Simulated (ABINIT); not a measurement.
LaRuSi3: positron calculation (part 1 of 2)

The run: positron calculation of LaRuSi3 (I4mm, 5 atoms in the cell). Method and program: Kohn-Sham DFT of a periodic cell, PBEsol, JTH PAW PBE v2.0, no spin polarisation (ABINIT 10.8.3).

The structure derives from a Materials Project entry.

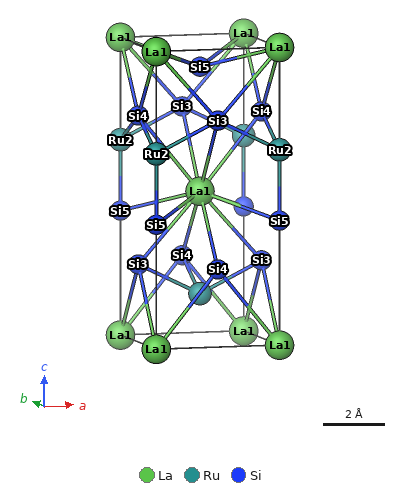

Figure 1. The structure (ball-and-stick view of the cell 2 times as large as that of the calculation, set on its symmetry axes, seen slightly off an axis; atoms are numbered from 1 in the order of the input). An atom can appear more than once, as a periodic image.

### Input file
```
# Datasets
ndtset 2

# Pseudopotentials
pp_dirpath "./"
pseudos "La.GGA_PBE-JTH.xml, Ru.GGA_PBE-JTH.xml, Si.GGA_PBE-JTH.xml"

# Structure
acell 11.0058831957 11.0058831957 11.0058831957
rprim
    -0.3661926075     0.3661926075     0.8554565731
     0.3661926075    -0.3661926075     0.8554565731
     0.3661926075     0.3661926075    -0.8554565731
ntypat 3
znucl 57 44 14
natom 5
typat 1 2 3 3 3
xred
   0.9992937100   0.9992937100            0.0
   0.6556503100   0.6556503100            0.0
   0.7606647200   0.2606647200            1/2
   0.2606647200   0.7606647200            1/2
   0.4177275300   0.4177275300            0.0

# Plane-wave basis
ecut 15.0
pawecutdg 30.0

# Exchange and correlation
ixc -116133

# SCF cycle
nstep 80

# Output
iomode 3
prteig 0
prtebands 0
prtwf 0

# Dataset 1: electrons
kptopt1 1
ngkpt1 6 6 6
nshiftk1 1
shiftk1 0.0 0.0 0.0
nband1 27
occopt1 3
tsmear1 0.00183747
tolvrs1 1.0e-10
prtden1 1

# Dataset 2: positron in the electrons' density
positron2 1
ixcpositron2 11
getden2 1
kptopt2 0
nkpt2 1
kpt2 0.0 0.0 0.0
nband2 1
occopt2 2
occ2 1.0
posocc2 1.0
toldfe2 1.0e-7
nline2 10
nnsclo2 2
optforces2 0
optstress2 0
prtden2 0
```

Hardware: 1 thread of Arm Neoverse V1, 24 GiB of memory available, shared host.

Launch command:
```bash
abinit run.abi > log 2>&1
```

### Output
```
.Version 10.8.3 of ABINIT
 DATASET    1 : space group I4 m m (#107); Bravais tI (body-center tetrag.)
================================================================================
 Values of the parameters that define the memory need for DATASET  1.
     intxc =       0    ionmov =       0      iscf =      17    lmnmax =      32
     lnmax =       8     mgfft =      40  mpssoang =       4    mqgrid =    3001
     natom =       5  nloc_mem =       2    nspden =       1   nspinor =       1
    nsppol =       1      nsym =       8    n1xccc =       1    ntypat =       3
    occopt =       3   xclevel =       2
       mpw =        1713          nfft =       64000          nkpt =          30
 PAW method is used; the additional fine FFT grid is defined by:
   mgfftf=        60    nfftf =    216000
================================================================================
================================================================================

 DATASET    2 : space group I4 m m (#107); Bravais tI (body-center tetrag.)
================================================================================
 Values of the parameters that define the memory need for DATASET  2.
     intxc =       0    ionmov =       0      iscf =      17    lmnmax =      32
     lnmax =       8     mgfft =      40  mpssoang =       4    mqgrid =    3001
     natom =       5  nloc_mem =       2    nspden =       1   nspinor =       1
    nsppol =       1      nsym =       8    n1xccc =       1    ntypat =       3
    occopt =       2   xclevel =       2
       mpw =         835          nfft =       64000          nkpt =           1
 PAW method is used; the additional fine FFT grid is defined by:
   mgfftf=        60    nfftf =    216000
================================================================================
================================================================================

--------------------------------------------------------------------------------
------------- Echo of variables that govern the present computation ------------
--------------------------------------------------------------------------------
 -outvars: echo values of preprocessed input variables --------
            acell      1.1005883196E+01  1.1005883196E+01  1.1005883196E+01 Bohr
              amu      1.38905500E+02  1.01070000E+02  2.80855000E+01
             ecut      1.50000000E+01 Hartree
           getden1          0
           getden2          1
              ixc     -116133
      ixcpositron1          1
      ixcpositron2         11
           jdtset        1    2
           kptopt1          1
           kptopt2          0
         kptrlatt        6    0    0      0    6    0      0    0    6
          kptrlen1     4.83632768E+01
          kptrlen2     3.00000000E+01
            natom           5
            nband1         27
            nband2          1
           ndtset           2
            ngfft          40      40      40
          ngfftdg          60      60      60
             nkpt1         30
             nkpt2          1
            nline1          4
            nline2         10
           nnsclo1          0
           nnsclo2          2
            nstep          80
             nsym           8
           ntypat           3
           occopt1          3
           occopt2          2
        optforces1          2
        optforces2          0
        optstress1          1
        optstress2          0
        pawecutdg      3.00000000E+01 Hartree
         positron1          0
         positron2          1
           prtden1          1
           prtden2          0
        prtebands           0
           prteig           0
            prtwf           0
            rprim     -3.6619260750E-01  3.6619260750E-01  8.5545657310E-01
                       3.6619260750E-01 -3.6619260750E-01  8.5545657310E-01
                       3.6619260750E-01  3.6619260750E-01 -8.5545657310E-01
           shiftk1     0.00000000E+00  0.00000000E+00  0.00000000E+00
           shiftk2     5.00000000E-01  5.00000000E-01  5.00000000E-01
          spgroup         107
           toldfe1     0.00000000E+00 Hartree
           toldfe2     1.00000000E-07 Hartree
           tolvrs1     1.00000000E-10
           tolvrs2     0.00000000E+00
           tsmear1     1.83747000E-03 Hartree
           tsmear2     1.00000000E-02 Hartree
            typat      1  2  3  3  3
           useylm           1
           xangst     -1.2864419519E-17  1.1141516307E-16  9.9574274116E+00
                       8.8062385057E-17 -2.3401890437E-17  6.5332047064E+00
                      -2.3500188930E-16  2.1327286584E+00  2.5973845349E+00
                       2.1327286584E+00  2.3500188930E-16  2.5973845349E+00
                       6.9196410486E-17 -2.7999955159E-17  4.1624314415E+00
            xcart     -2.4310229659E-17  2.1054414447E-16  1.8816810726E+01
                       1.6641378975E-16 -4.4223163755E-17  1.2345967620E+01
                      -4.4408920985E-16  4.0302730653E+00  4.9083454146E+00
                       4.0302730653E+00  4.4408920985E-16  4.9083454146E+00
                       1.3076226471E-16 -5.2912246788E-17  7.8658554423E+00
             xred      9.9929371000E-01  9.9929371000E-01  2.3104379256E-17
                       6.5565031000E-01  6.5565031000E-01  1.5159100143E-17
                       7.6066472000E-01  2.6066472000E-01  5.0000000000E-01
                       2.6066472000E-01  7.6066472000E-01  5.0000000000E-01
                       4.1772753000E-01  4.1772753000E-01  9.6581567385E-18
            znucl       57.00000   44.00000   14.00000

================================================================================

 chkinp: Checking input parameters for consistency, jdtset=   1.

 chkinp: Checking input parameters for consistency, jdtset=   2.

================================================================================
== DATASET  1 ==================================================================

--- !DatasetInfo
iteration_state: {dtset: 1, }
dimensions: {natom: 5, nkpt: 30, mband: 27, nsppol: 1, nspinor: 1, nspden: 1, mpw: 1713, }
cutoff_energies: {ecut:  15.0, pawecutdg:  30.0, }
electrons: {nelect:   3.90000000E+01, charge:   0.00000000E+00, occopt:   3.00000000E+00, tsmear:   1.83747000E-03, }
meta: {optdriver: 0, ionmov: 0, optcell: 0, iscf: 17, paral_kgb: 0, }
...

 Real(R)+Recip(G) space primitive vectors, cartesian coordinates (Bohr,Bohr^-1):
 R(1)= -4.0302731  4.0302731  9.4150551  G(1)=  0.0000000  0.1240611  0.0531064
 R(2)=  4.0302731 -4.0302731  9.4150551  G(2)=  0.1240611  0.0000000  0.0531064
 R(3)=  4.0302731  4.0302731 -9.4150551  G(3)=  0.1240611  0.1240611  0.0000000
 Unit cell volume ucvol=  6.1171876E+02 bohr^3
 Angles (23,13,12)=  1.37038008E+02  1.37038008E+02  6.23795767E+01 degrees

 Coarse grid specifications (used for wave-functions):

 getcut: wavevector=  0.0000  0.0000  0.0000  ngfft=  40  40  40
         ecut(hartree)=     15.000   => boxcut(ratio)=   2.08636

 Fine grid specifications (used for densities):

 getcut: wavevector=  0.0000  0.0000  0.0000  ngfft=  60  60  60
         ecut(hartree)=     30.000   => boxcut(ratio)=   2.21107

 getcut : COMMENT -
  Note that boxcut > 2.2 ; recall that boxcut=Gcut(box)/Gcut(sphere) = 2
  is sufficient for exact treatment of convolution.
  Such a large boxcut is a waste : you could raise ecut
  e.g. ecut=   36.666345 Hartrees makes boxcut=2

--- Pseudopotential description ------------------------------------------------
- pspini: atom type   1  psp file is ./La.GGA_PBE-JTH.xml
 Pseudopotential format is: paw10
 basis_size (lnmax)=  8 (lmn_size= 32), orbitals=   0   0   1   1   2   2   3   3
 Spheres core radius: rc_sph= 2.51647158
 Shapefunction is SIN type: shapef(r)=[sin(pi*r/rshp)/(pi*r/rshp)]**2
 Radius for shape functions =  1.95079210
 Compensation charge density is not taken into account in XC energy/potential

- pspini: atom type   2  psp file is ./Ru.GGA_PBE-JTH.xml
 Pseudopotential format is: paw10
 basis_size (lnmax)=  6 (lmn_size= 18), orbitals=   0   0   1   1   2   2
 Spheres core radius: rc_sph= 2.21046734
 Shapefunction is SIN type: shapef(r)=[sin(pi*r/rshp)/(pi*r/rshp)]**2
 Radius for shape functions =  2.00219127
 Compensation charge density is not taken into account in XC energy/potential

- pspini: atom type   3  psp file is ./Si.GGA_PBE-JTH.xml
 Pseudopotential format is: paw10
 basis_size (lnmax)=  4 (lmn_size=  8), orbitals=   0   0   1   1
 Spheres core radius: rc_sph= 1.90944987
 Shapefunction is BESSEL type: shapef(r,l)=aa(1,l)*jl(q(1,l)*r)+aa(2,l)*jl(q(2,l)*r)
 Radius for shape functions =  1.60149249
 Compensation charge density is not taken into account in XC energy/potential

   4.28632447E+03                                ecore*ucvol(ha*bohr**3)
--------------------------------------------------------------------------------

================================================================================

--- !BeginCycle
iteration_state: {dtset: 1, }
solver: {iscf: 17, nstep: 80, nline: 4, wfoptalg: 10, }
tolerances: {tolvrs: 1.00E-10, }
...

     iter   Etot(hartree)      deltaE(h)  residm     nres2
 ETOT  1  -138.96595401385    -1.390E+02 5.081E+00 3.911E+01
 ETOT  2  -140.01662716414    -1.051E+00 8.598E-02 8.728E+01
 ETOT  3  -139.78278357359     2.338E-01 2.141E-02 3.212E+00
 ETOT  4  -139.79285388577    -1.007E-02 2.463E-02 1.250E+00
 ETOT  5  -139.79058827726     2.266E-03 1.246E-02 9.910E-02
 ETOT  6  -139.79126956987    -6.813E-04 6.697E-03 4.123E-02
 ETOT  7  -139.79179343267    -5.239E-04 6.804E-03 1.998E-02
 ETOT  8  -139.79206219115    -2.688E-04 6.376E-03 4.670E-03
 ETOT  9  -139.79227543039    -2.132E-04 3.533E-03 4.047E-03
 ETOT 10  -139.79239280906    -1.174E-04 2.826E-03 8.812E-04
 ETOT 11  -139.79246043865    -6.763E-05 1.219E-03 4.536E-04
 ETOT 12  -139.79250170520    -4.127E-05 6.692E-04 1.373E-04
 ETOT 13  -139.79252775260    -2.605E-05 4.018E-04 4.820E-05
 ETOT 14  -139.79254504526    -1.729E-05 7.563E-04 5.089E-05
 ETOT 15  -139.79255698866    -1.194E-05 3.037E-04 1.720E-05
 ETOT 16  -139.79256543317    -8.445E-06 7.562E-04 1.835E-05
 ETOT 17  -139.79257161234    -6.179E-06 2.429E-04 4.379E-06
 ETOT 18  -139.79257621497    -4.603E-06 6.556E-04 1.007E-05
 ETOT 19  -139.79257976146    -3.546E-06 1.988E-04 3.136E-06
 ETOT 20  -139.79258247419    -2.713E-06 5.052E-04 7.038E-06
 ETOT 21  -139.79258459244    -2.118E-06 1.999E-04 2.291E-06
 ETOT 22  -139.79258625319    -1.661E-06 3.563E-04 4.563E-06
 ETOT 23  -139.79258758092    -1.328E-06 2.038E-04 1.129E-06
 ETOT 24  -139.79258864478    -1.064E-06 2.366E-04 2.827E-06
 ETOT 25  -139.79258950913    -8.644E-07 1.942E-04 6.035E-07
 ETOT 26  -139.79259021095    -7.018E-07 2.013E-04 1.888E-06
 ETOT 27  -139.79259078108    -5.701E-07 1.739E-04 3.321E-07
 ETOT 28  -139.79259124912    -4.680E-07 1.765E-04 1.329E-06
 ETOT 29  -139.79259163250    -3.834E-07 1.475E-04 4.950E-07
 ETOT 30  -139.79259194762    -3.151E-07 1.471E-04 1.181E-06
 ETOT 31  -139.79259220560    -2.580E-07 1.196E-04 3.763E-07
 ETOT 32  -139.79259241827    -2.127E-07 1.176E-04 5.005E-07
 ETOT 33  -139.79259259549    -1.772E-07 9.364E-05 1.012E-07
 ETOT 34  -139.79259274210    -1.466E-07 9.100E-05 4.874E-07
 ETOT 35  -139.79259286393    -1.218E-07 7.134E-05 1.426E-07
 ETOT 36  -139.79259296520    -1.013E-07 8.417E-05 4.667E-07
 ETOT 37  -139.79259304958    -8.438E-08 6.441E-05 1.762E-07
 ETOT 38  -139.79259311998    -7.040E-08 7.630E-05 4.785E-07
 ETOT 39  -139.79259317879    -5.882E-08 5.780E-05 2.267E-07
 ETOT 40  -139.79259322805    -4.926E-08 6.784E-05 4.757E-07
 ETOT 41  -139.79259326926    -4.121E-08 5.097E-05 2.515E-07
 ETOT 42  -139.79259330386    -3.460E-08 5.933E-05 4.524E-07
 ETOT 43  -139.79259333299    -2.912E-08 4.428E-05 2.756E-07
 ETOT 44  -139.79259335744    -2.446E-08 5.116E-05 4.532E-07
 ETOT 45  -139.79259337793    -2.049E-08 3.797E-05 2.509E-07
 ETOT 46  -139.79259339519    -1.726E-08 4.359E-05 3.497E-07
 ETOT 47  -139.79259340976    -1.457E-08 3.221E-05 2.018E-07
 ETOT 48  -139.79259342201    -1.225E-08 3.677E-05 2.188E-07
 ETOT 49  -139.79259343243    -1.042E-08 2.707E-05 1.444E-07
 ETOT 50  -139.79259344119    -8.757E-09 3.075E-05 1.785E-07
 ETOT 51  -139.79259344839    -7.205E-09 2.259E-05 2.466E-08
 ETOT 52  -139.79259345469    -6.297E-09 2.554E-05 2.088E-08
 ETOT 53  -139.79259346003    -5.336E-09 1.872E-05 3.295E-09
 ETOT 54  -139.79259346456    -4.531E-09 2.110E-05 1.186E-08
 ETOT 55  -139.79259346839    -3.831E-09 1.544E-05 7.752E-10
 ETOT 56  -139.79259347165    -3.258E-09 1.734E-05 3.616E-09
 ETOT 57  -139.79259347441    -2.761E-09 1.268E-05 7.670E-12

 At SCF step   57       nres2   =  7.67E-12 < tolvrs=  1.00E-10 =>converged.

 Cartesian components of stress tensor (hartree/bohr^3)
  sigma(1 1)=  9.37384113E-05  sigma(3 2)=  0.00000000E+00
  sigma(2 2)=  9.37384113E-05  sigma(3 1)=  0.00000000E+00
  sigma(3 3)=  7.92765437E-05  sigma(2 1)=  0.00000000E+00

--- !ResultsGS
iteration_state: {dtset: 1, }
comment   : Summary of ground state results
lattice_vectors:
- [ -4.0302731,   4.0302731,   9.4150551, ]
- [  4.0302731,  -4.0302731,   9.4150551, ]
- [  4.0302731,   4.0302731,  -9.4150551, ]
lattice_lengths: [  11.00588,   11.00588,   11.00588, ]
lattice_angles: [137.038, 137.038,  62.380, ] # degrees, (23, 13, 12)
lattice_volume:   6.1171876E+02
convergence: {deltae: -2.761E-09, res2:  7.670E-12, residm:  1.268E-05, diffor: null, }
etotal    :  -1.39792593E+02
entropy   :   0.00000000E+00
fermie    :   2.84591098E-01
cartesian_stress_tensor: # hartree/bohr^3
- [  9.37384113E-05,   0.00000000E+00,   0.00000000E+00, ]
- [  0.00000000E+00,   9.37384113E-05,   0.00000000E+00, ]
- [  0.00000000E+00,   0.00000000E+00,   7.92765437E-05, ]
pressure_GPa:  -2.6161E+00
xred      :
- [  9.9929E-01,   9.9929E-01,   2.3104E-17, La]
- [  6.5565E-01,   6.5565E-01,   1.5159E-17, Ru]
- [  7.6066E-01,   2.6066E-01,   5.0000E-01, Si]
- [  2.6066E-01,   7.6066E-01,   5.0000E-01, Si]
- [  4.1773E-01,   4.1773E-01,   9.6582E-18, Si]
cartesian_forces: # hartree/bohr
- [ -3.43797768E-20,  -8.85898854E-20,  -1.18196995E-03, ]
- [ -6.44593767E-21,  -1.14866155E-19,  -2.91715169E-04, ]
- [ -7.52185844E-20,   8.74117415E-20,  -5.04390901E-04, ]
- [ -7.52185844E-20,  -2.10084757E-20,  -5.04390901E-04, ]
- [  1.91262883E-19,   1.37052775E-19,   2.48246692E-03, ]
force_length_stats: {min:   2.91715169E-04, max:   2.48246692E-03, mean:   9.92986767E-04, }
...

 Integrated electronic density in atomic spheres:
 ------------------------------------------------
 Atom  Sphere_radius  Integrated_density
    1        2.51647          7.95389189
    2        2.21047         13.87691646
    3        1.90945          1.49670272
    4        1.90945          1.49670272
    5        1.90945          1.52290929
```

Timing: the ABINIT run behind this (5 atoms in its input) needed 5.8 min on one thread of Arm Neoverse V1. The machine was shared with other jobs, which can slow a run.
